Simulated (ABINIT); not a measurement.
System: LaN, space group P4/nmm (No. 129), 4 atoms in the cell.

```cif
data_structure
_symmetry_space_group_name_H-M 'P 1'
_symmetry_Int_Tables_number 1
_cell_length_a 4.4585
_cell_length_b 4.4585
_cell_length_c 3.7561
_cell_angle_alpha 90.000
_cell_angle_beta 90.000
_cell_angle_gamma 90.000
_cell_volume 74.66
loop_
_atom_site_label
_atom_site_type_symbol
_atom_site_fract_x
_atom_site_fract_y
_atom_site_fract_z
_atom_site_occupancy
La1 La 0.00000 0.50000 0.73851 1
La2 La 0.50000 0.00000 0.26149 1
N1 N 0.00000 0.00000 0.00000 1
N2 N 0.50000 0.50000 0.00000 1
```

Computed with ABINIT 10.8.3 (patched build): LDA, JTH PAW LDA v2.0, no spin polarisation, no spin-orbit coupling, 6×6×7 k mesh, 707 eV cutoff.

What does the calculation give for the electronic structure? The path is Γ–X–M–Γ–Z–R–A–Z.

The material is gapped. The gap along this path is 1.58 eV and indirect, from the valence-band top between M and Γ to the conduction-band bottom at Γ; the smallest direct gap is 1.88 eV, at Γ. The top valence band spans 1.3 eV and the lowest conduction band 1.6 eV. The direct gaps are 3.95 eV at Z, 1.88 eV at Γ and 3.96 eV at A.

Spin-orbit coupling is left out, which matters for La. Semilocal functionals put the empty 4f levels of La too low. LDA, GGA and most meta-GGA functionals understate gaps. The cell is at −6 GPa in this functional. The usual form of LaN is rocksalt.

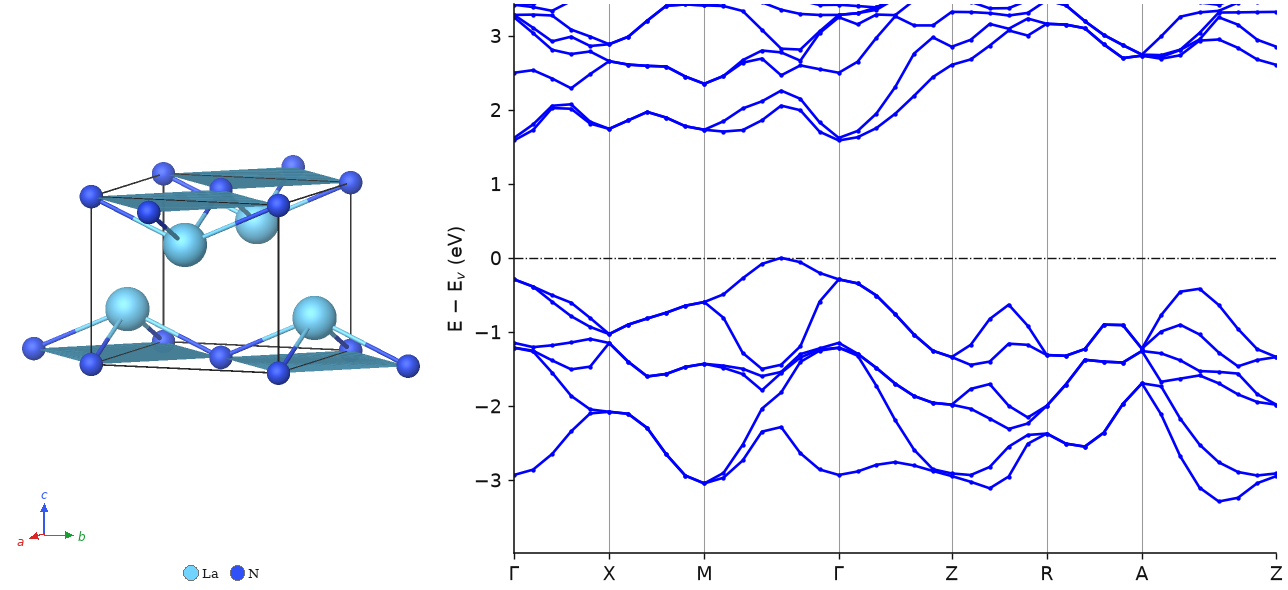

Band structure, beside the structure. Energies are counted from the top of the valence band. The path runs straight from each named point to the next. The path has few k points, so lines between them are rough.

The LDA band structure behind this (4 atoms in its input) took 6.1 min of wall time on one thread of Intel Xeon Platinum 8259CL (Skylake/Cascade Lake). Launch command: `abinit run.abi > log 2>&1`. The host was shared with other jobs.
